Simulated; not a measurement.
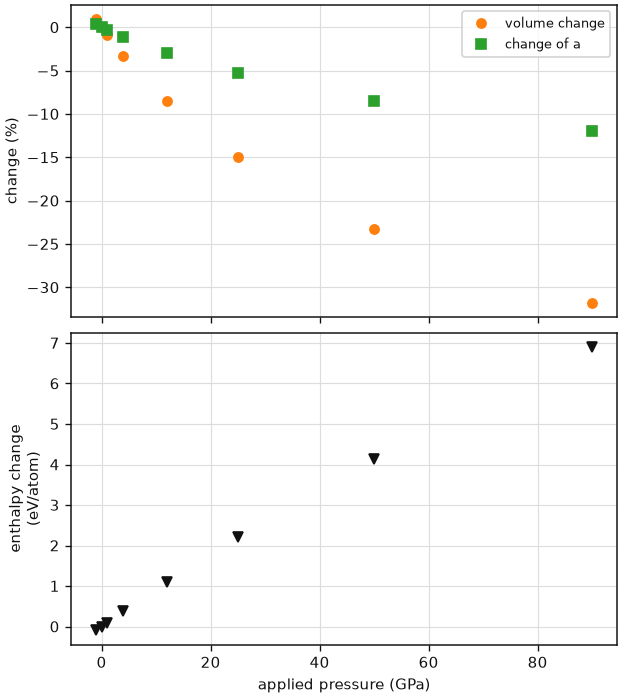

Computed with an electronic-structure code: volume, enthalpy and cell of a crystal along a series of hydrostatic pressures at zero temperature, keeping its symmetry; changes are against the given cell; the k mesh follows the cell and the gap; plane waves with PAW datasets, Γ-centred k mesh; energies extrapolated to zero smearing. Level: PBEsol, no spin polarisation.

```tsv
setting	value
wave cutoff	420 eV
occupations	Gaussian
k mesh at zero pressure	10×10×10
smearing width at zero pressure	0.1 eV
```

Starting cell:
```
CELL_PARAMETERS angstrom
3.94830 0.00000 0.00000
0.00000 3.94830 0.00000
0.00000 0.00000 3.94830
ATOMIC_POSITIONS crystal
Ti 0.00000 0.00000 0.00000
Al 0.50000 0.50000 0.00000
Al 0.50000 0.00000 0.50000
Al 0.00000 0.50000 0.50000
```

**Figure.** Volume change, change of a and enthalpy change against applied pressure for TiAl₃, space group Pm-3m (No. 221).

The change of b equals the change of a; the change of c equals the change of a.

The volume change falls from 0.98 % at applied pressure −1 GPa to −31.75 % at 90 GPa. The change of a falls from 0.33 % at applied pressure −1 GPa to −11.96 % at 90 GPa. The enthalpy change rises from −0.10 eV/atom at applied pressure −1 GPa to 6.91 eV/atom at 90 GPa. The solid is metallic at every point.

Caveats: far from the equilibrium volume.

Input of one of the runs behind the figure:
```
crystal:
  lattice:
    - [3.8295936847, 0.0, 0.0]
    - [0.0, 3.8295936847, 0.0]
    - [0.0, 0.0, 3.8295936847]
  atoms:
    - { symbol: Ti, position: [0.0, 0.0, 0.0] }
    - { symbol: Al, position: [0.5, 0.5, 0.0] }
    - { symbol: Al, position: [0.5, 0.0, 0.5] }
    - { symbol: Al, position: [0.0, 0.5, 0.5] }
basis:
  ecutwfc: 420
kpoints:
  mp_grid: { grid: [10, 10, 10] }
hamiltonian:
  xc: pbesol
scf:
  occupations: { method: gaussian, width: 0.1 }
output:
  forces: true
  stress: true
  eigenvalues: true
relax:
  adjacent_minimum: "off"
  f_tol: 0.008
  max_steps: 50
  cell: { stress_tol: 0.08, p_target: 12.0 }
```

Run as:
```bash
dft run input.yaml --threads 1 --pin off --max-ram 2560MiB --backend cpu --events-out ev --progress --plain --runs-dir out
```

Timing: 8 timed runs behind this (inputs of 4 atoms) took 7.2 to 19 s of wall time each (median 10 s), on one thread of Arm Neoverse V2 or Intel Xeon 6975P-C (Granite Rapids). Of these: PBEsol cell relaxation, 7.2 s. The hosts were shared with other jobs. The program was a development build.
